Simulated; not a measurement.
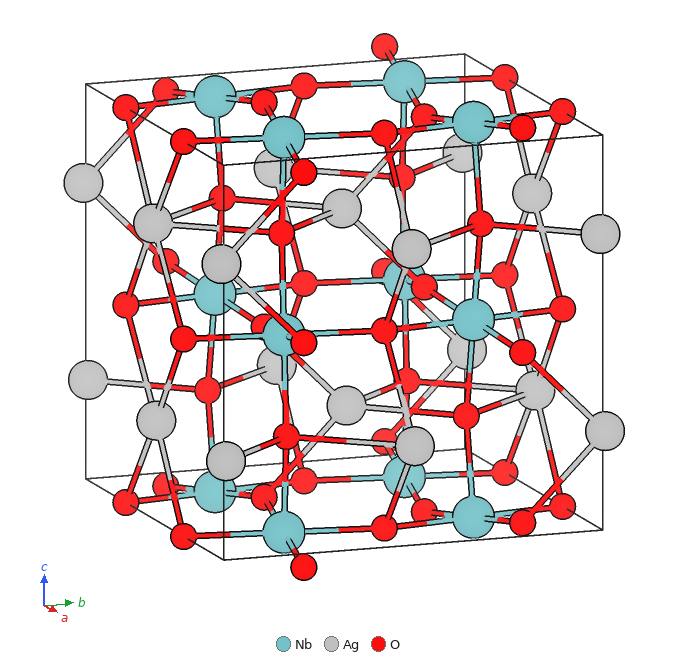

An orthographic ball-and-stick view of the structure, slightly off an axis. The lines enclose the conventional unit cell; boundary atoms appear with their images.

NbAgO₃, space group Cmcm (No. 63), a = 7.806 Å, b = 7.871 Å, c = 7.884 Å, α = 90.00°, β = 90.00°, γ = 90.00°. Provenance: a structure listed in the Materials Project. Earlier steps of the study may have refined or changed the cell and positions. It was run through an electronic-structure code as a DFT input.

This one geometry was computed with an electronic-structure code (DFT, plane waves, PAW) at five levels of theory: PBE with spin-orbit coupling, r2SCAN, PBE, HSE06 and PBE0. It was relaxed beforehand with r2SCAN.

> Which level gives the highest pressure at this volume, and what does that say about its equilibrium volume?

Highest: PBE with spin-orbit coupling (4.8 GPa) and PBE (4.8 GPa), which points to the largest equilibrium volume. Lowest, with the smallest volume: HSE06 (-1.9 GPa) and PBE0 (-2.0 GPa). Levels within 0.5 GPa of each other can't be told apart.

> How does the band gap change with the level of theory?

PBE with spin-orbit coupling: a gap of 1.05 eV, direct; PBE: a gap of 1.11 eV, direct; r2SCAN: a gap of 1.41 eV, direct; HSE06: a gap of 2.42 eV, direct; PBE0: a gap of 3.14 eV, direct.

> Collect the results in a table.

| level | cutoff (eV) | k-mesh of the run's cell | gap (eV) | pressure (GPa) |
| --- | --- | --- | --- | --- |
| PBE with spin-orbit coupling | 420 | 6×6×4 | 1.05 | 4.8 |
| r2SCAN | 500 | 6×6×4 | 1.41 | 0.0 |
| PBE | 420 | 6×6×4 | 1.11 | 4.8 |
| HSE06 | 420 | 4×4×2 | 2.42 | -1.9 |
| PBE0 | 420 | 4×4×2 | 3.14 | -2.0 |

Gaps are taken on the k-mesh, the band path or extra points of each run.

Time and hardware: 5 timed runs behind this (inputs of 20 atoms) needed 11 s to 2.6 min of wall time each (median 16 s), on one NVIDIA H100 GPU, with 2 threads of AMD EPYC 7R13 (Zen 3). Among them: r2SCAN single point, 11 s; PBE band structure, 16 s; HSE06 single point, 2.3 min; PBE0 single point, 2.6 min. Each time covers all that its run computed. The hosts were shared, so the times are rough. The program was a development build.
